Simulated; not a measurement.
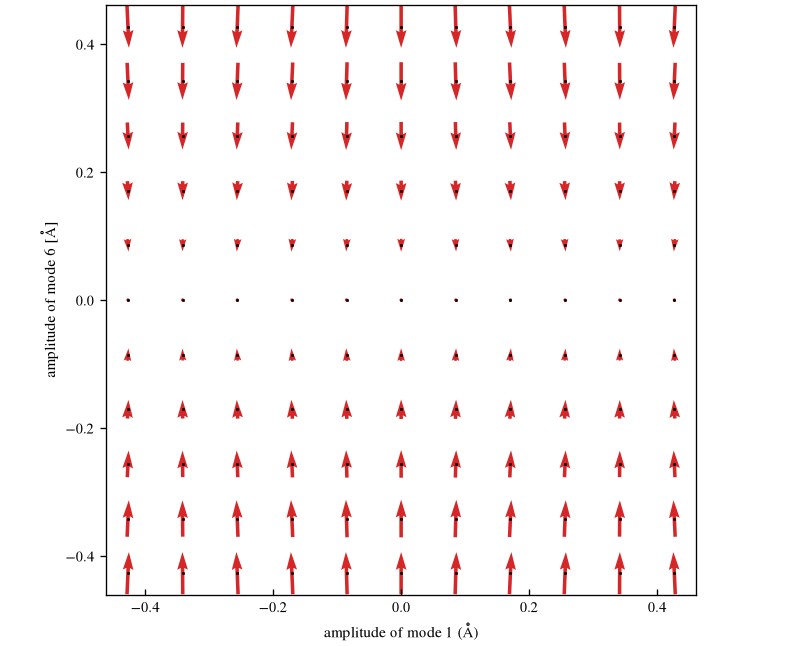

C (Cmme, No. 67; 4 atoms in the cell). 
- The energy is mapped over two normal modes frozen in (zone-centre modes of the 4-atom cell of this scan).
- First axis: amplitude of mode 1 (5i cm⁻¹), largest displacement. Second axis: amplitude of mode 6 (24 cm⁻¹), largest displacement.
- Nothing is relaxed (the cell and all other modes fixed).
- The scan uses an 11 × 11 grid; 66 points were computed and 55 follow by symmetry.
- Points are written as (first, second).
- 88 points of the grid have a gap on the k-mesh.
- The calculation used an electronic-structure code, DFT PBE, scalar-relativistic, plane waves, PAW. Settings: cutoff 520 eV, k-mesh 18×18×6 in the order of the run's cell vectors, gaussian smearing 0.15 eV, no spin polarisation.

The picture shows dots at the grid points, arrows along the force (downhill), their lengths compressed.

> The arrows alone are given. Where are the wells?

The arrows converge at (−0.342 Å, 0.000 Å); (0.342 Å, 0.000 Å) (read from the interpolated surface).

The energy map of the same scan:

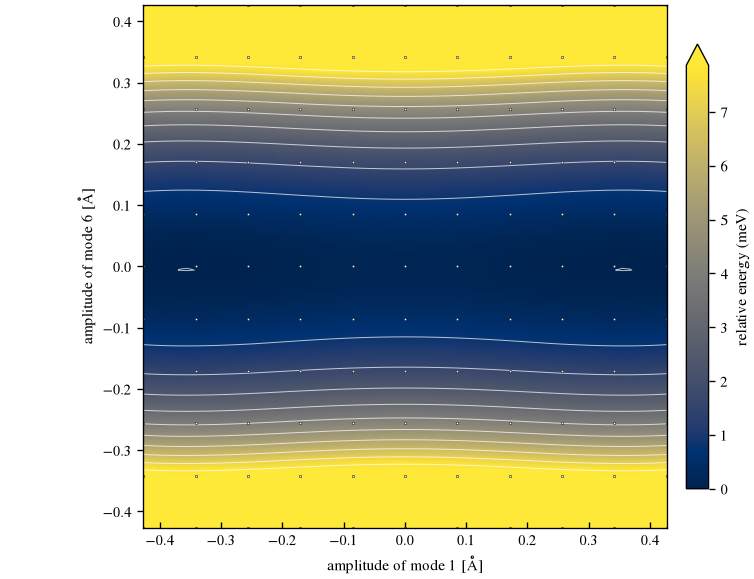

Energies are in meV, from the lowest grid point; between grid points the surface is interpolated.

PAW datasets: the set soft_1.

Run time: the run behind this (4 atoms in its input) took 7.7 min (wall time) on 4 threads of Intel Xeon Platinum 8259CL (Skylake/Cascade Lake). The command was `dft run input.yaml --threads 4 --pin off --max-ram 8192MiB --backend cpu --events-out ev --progress --plain --runs-dir out`. The host was shared, and the program was a development build.
